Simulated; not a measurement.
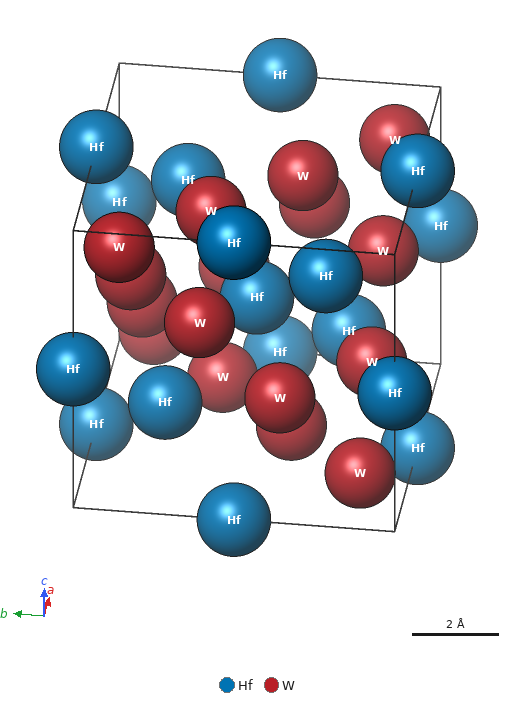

*The input geometry (spheres-only view of the cell 4 times as large as that of the calculation, set on its symmetry axes, seen at an oblique angle).*

**HfW2: single-point calculation**

System: HfW2 (6 atoms in the cell).
Method: DFT, PBE, plane waves, PAW.

The structure derives from an entry of the Crystallography Open Database.

## Input file
```yaml
crystal:
  lattice:
    - [0.0, 3.8093938508, 3.8093938508]
    - [3.8093938508, 0.0, 3.8093938508]
    - [3.8093938508, 3.8093938508, 0.0]
  atoms:
    - { symbol: Hf, position: [0.5, 0.5, 0.5] }
    - { symbol: Hf, position: [0.75, 0.75, 0.75] }
    - { symbol: W, position: [0.125, 0.125, 0.125] }
    - { symbol: W, position: [0.625, 0.125, 0.125] }
    - { symbol: W, position: [0.125, 0.125, 0.625] }
    - { symbol: W, position: [0.125, 0.625, 0.125] }
basis:
  ecutwfc: 420
kpoints:
  mp_grid: { grid: [8, 8, 8] }
hamiltonian:
  xc: pbe
scf:
  max_iter: 50
output:
  forces: true
  eigenvalues: true
  stress: true
```

Hardware: 1 thread of Intel Xeon @ 2.90GHz (Ice Lake), 192 GiB of memory available, shared host.

Command:
```bash
dft run input.yaml --threads 1 --pin off --max-ram 2560MiB --backend cpu --events-out ev --progress --plain --runs-dir out
```

## Output
```
Error: YAML parse error: `scf.occupations.method` is required: fixed only where the cell keeps a band gap throughout the run, explicit beside scf.occupations.values (under evaluate: without them), else a smearing such as fermi_dirac (scf.occupations.width is optional; its entry in the input reference gives the default)
```

## What the run reported

- outcome: refused by the program
- space group (tolerance 0.01 Å): Fd-3m (227)

The input was spoiled on purpose: no occupation method (`scf.occupations`). The program refused the input: “YAML parse error: `scf.occupations.method` is required: fixed only where the cell keeps a band gap throughout the run, explicit beside scf.occupations.values (under evaluate: without them), else a smearing such as fermi_dirac (scf.occupations.width is optional; its entry in the input reference gives the default)”

Time and hardware: the run behind this (6 atoms in its input) lasted 0.03 s of wall time on one thread of Intel Xeon Platinum 8375C (Ice Lake). The machine was shared, so the time is rough. The program was a development build.
